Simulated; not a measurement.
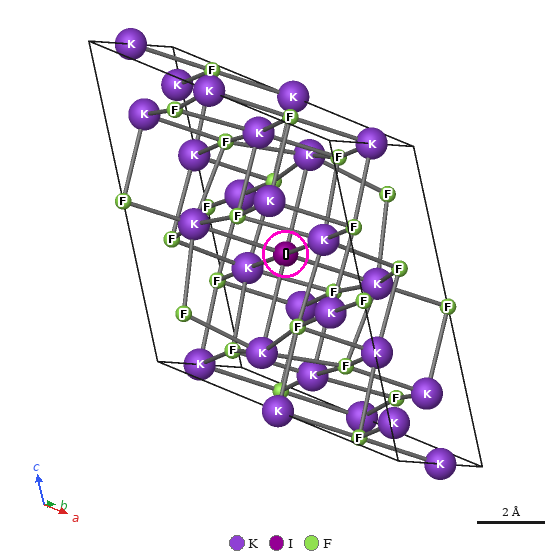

The figure gives a ball-and-stick picture of the atoms, viewed from a general direction. One supercell is framed, with atoms on its boundary repeated. The host is KF, in a cell of 40 sites, and the cell carries a charge of +1. A ring marks the defect's site.

Describe the defect.

Answer. Iodine on a fluorine site (a substitutional impurity). It is bonded to six K in an octahedral arrangement at about 3.1 to 3.2 Å.

Run with DFT PBE, scalar-relativistic, plane waves, PAW and these settings: plane-wave cutoff 420 eV, a 2×2×2 mesh of k-points, Gaussian smearing of 0.01 eV, collinear spins.

Is there a net spin in the supercell?

Answer. Yes, a net moment of 1.0 μB per cell in this solution.

The atoms were relaxed in the host's cell with DFT PBE, scalar-relativistic, plane waves, PAW.

Cost: the PBE relaxation behind this (40 atoms in its input) took 50 s on 4 threads (processor not recorded). The command was `dft run input.yaml --threads 4 --pin off --max-ram 6144MiB --backend cpu --events-out ev --progress --plain --runs-dir out`. The program was a development build.
